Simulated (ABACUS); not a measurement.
# Energy of RbBr along an even scaling of the cell

System: RbBr (Pm-3m, 2 atoms in the cell).
Method: Kohn-Sham DFT of a periodic cell, PBE, PseudoDojo NC SR 0.4.1 PBE standard, no spin polarisation (ABACUS 3.10.1).

The 7 runs differ only in the geometry, by an even scaling of the cell at fixed fractional positions. The structure derives from a Materials Project entry.

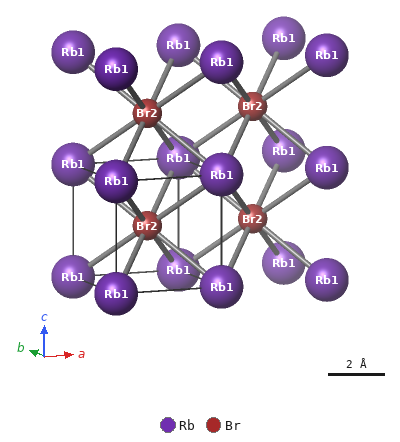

Figure 1. The structure of run 4 (ball-and-stick view of the cell of the calculation, repeated 2 × 1 × 2, seen slightly off an axis; atoms are numbered from 1 in the order of the input).

**Input of run 4**
```
INPUT_PARAMETERS
suffix              RbBr
calculation         scf
basis_type          pw
pseudo_dir          ./
symmetry            1
dft_functional      pbe
ecutwfc             47
pseudo_rcut         10
nspin               1
nbands              12
ks_solver           dav
smearing_method     fd
smearing_sigma      0.00367493
scf_thr             1e-08
scf_nmax            100
mixing_type         broyden
mixing_beta         0.7
cal_force           1
cal_stress          1
kpar                4
```

**File STRU of run 4**
```
ATOMIC_SPECIES
Rb 85.4678 Rb.upf
Br 79.9040 Br.upf

LATTICE_CONSTANT
1.8897261246

LATTICE_VECTORS
4.1260773000 0.0000000000 0.0000000000
0.0000000000 4.1260773000 0.0000000000
0.0000000000 0.0000000000 4.1260773000

ATOMIC_POSITIONS
Direct

Rb
0.0
1
0.0000000000 0.0000000000 0.0000000000 1 1 1

Br
0.0
1
0.5000000000 0.5000000000 0.5000000000 1 1 1
```

**File KPT of run 4**
```
K_POINTS
0
Gamma
7 7 7 0 0 0
```

Command:
```bash
OMP_NUM_THREADS=1 mpirun -np 4 abacus > log
```

Run 2 differs from it as follows:
```diff
-4.1260773000 0.0000000000 0.0000000000
-0.0000000000 4.1260773000 0.0000000000
-0.0000000000 0.0000000000 4.1260773000
+4.0703126628 0.0000000000 0.0000000000
+0.0000000000 4.0703126628 0.0000000000
+0.0000000000 0.0000000000 4.0703126628
```

**Results, with one run withheld**

```csv
run,volume per atom (Å³),"free energy per atom, from the lowest run given (meV)",pressure (GPa),gap on the mesh (eV)
1,33.015,22.61,2.07,4.33
2,33.717,?,?,?
3,34.420,8.54,1.17,4.18
4,35.122,4.23,0.80,4.10
5,35.825,1.48,0.46,4.04
6,36.527,0.12,0.16,3.97
7,37.230,0.00,−0.11,3.91
```

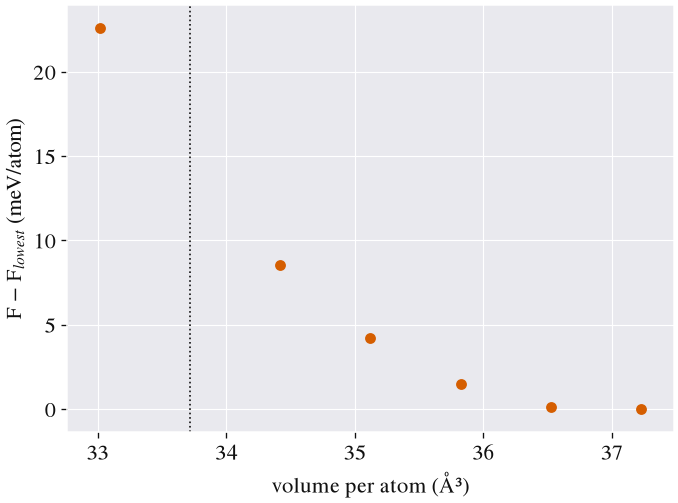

Figure 2. Free energy per atom of the runs given; the dotted line marks run 2.

Estimate the energy of run 2 from the others.

A cubic polynomial in V^(−2/3) (the Birch–Murnaghan form), fitted to the 6 runs given, misses them by under 0.01 meV per atom. With x = V^(−2/3) − 0.09291 Å⁻², it reads F = 3.3473 + 2507.1 x + 4.6337e+05 x² + 2.365e+06 x³ (meV per atom). At run 2 it gives 14.60 meV per atom, and the run itself gives 14.59. The slope of the fit gives a pressure −dF/dV of 1.60 GPa there, and the run prints 1.59 GPa. The fit has its minimum at 36.947 Å³ per atom, where V d²F/dV² gives 13.9 GPa: the bulk modulus at this level, since symmetry fixes the shape and the positions. The gap on the mesh goes, without turning, from 4.33 eV in run 1 to 3.91 eV in run 7; run 2 has 4.25 eV. These are gaps of this functional on this mesh, which can miss the band edges; they aren't the measured gap.

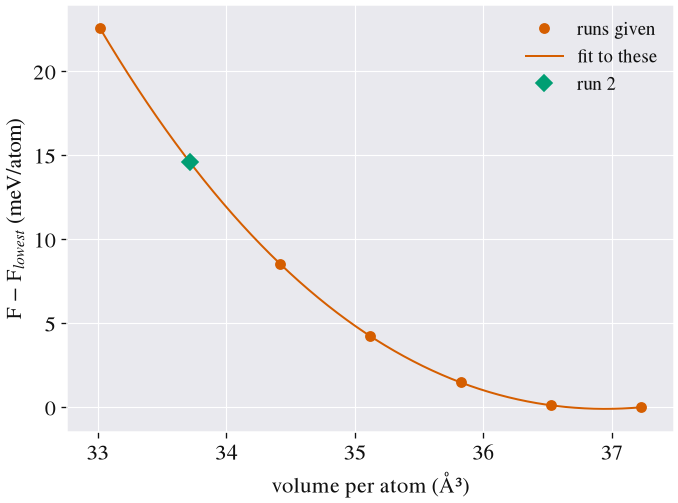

Figure 3. The fit and the withheld run.

**Some lines of the output (run 2)**
```
[...]
                          Volume (Bohr^3) = 455.072
                             Volume (A^3) = 67.4346
 E_Fermi        0.3544461697         4.8224875427
 E_Fermi        0.3312062603         4.5062923535
 E_Fermi        0.3295688789         4.4840146368
 E_Fermi        0.3279668800         4.4622183232
 E_Fermi        0.3279378551         4.4618234189
 E_KS(sigma->0) -85.8684945041       -1168.3008039380
 E_Fermi        0.3279563825         4.4620754979
 final etot is -1168.3008039 eV
 EFERMI = 4.4620754979 eV
 TOTAL-PRESSURE: 15.935126 KBAR
 !FINAL_ETOT_IS -1168.3008039380210903 eV
```

Run times: 7 timed runs behind this (PBE equation of state; inputs of 2 atoms) took 2.4 to 3 s of wall time each (median 2.6 s), on 4 MPI ranks of Intel Xeon Platinum 8488C (Sapphire Rapids). The hosts were shared with other jobs.
